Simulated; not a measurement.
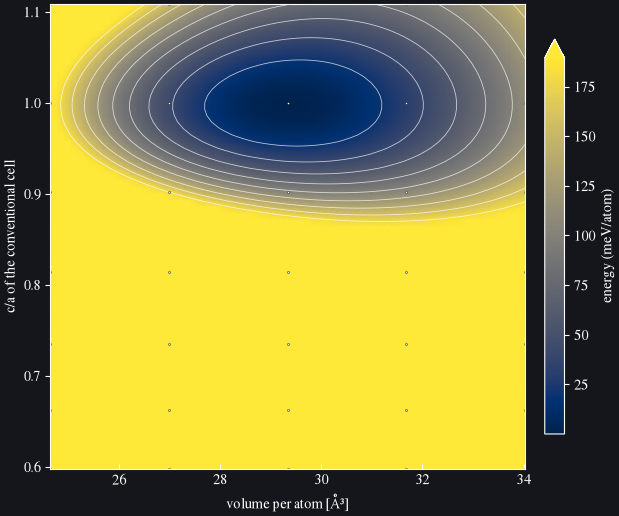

YTe (Fm-3m, No. 225; 2 atoms in the cell). The energy is mapped over volume and the cell's shape. First axis: volume per atom. Second axis: c/a of the conventional cell. Nothing is relaxed (symmetry fixes all fractional coordinates). The grid has 5 × 7 points. Points are written as (first, second). All energies are given in meV/atom relative to the lowest grid point. The calculation used DFT PBE, scalar-relativistic, plane waves, PAW. Settings: cutoff 420 eV, k-mesh 14×14×14, gaussian smearing 0.15 eV, no spin polarisation.

In the figure: a smooth colour map with a few white contour lines, dots at the grid points, one colour for all values above the top of the scale. Between grid points the surface is interpolated.

**Estimate the position of the minimum and the force constants in these coordinates.**

The interpolated minimum is at volume per atom ≈ 29.33 Å³, c/a of the conventional cell ≈ 1.000. The curvatures there are about 0.026 eV/(Å³)² and 37 eV, with a cross term of about 0 eV/Å³ (per cell of 2 atoms). Round the minimum the two coordinates are nearly uncoupled.

Run time: the run behind this (2 atoms in its input) took 3.7 min on one thread of Intel Xeon 6975P-C (Granite Rapids). Command: `dft run input.yaml --threads 1 --pin off --max-ram 2048MiB --backend cpu --events-out ev --progress --plain --runs-dir out`. The host was shared, and the program was a development build.
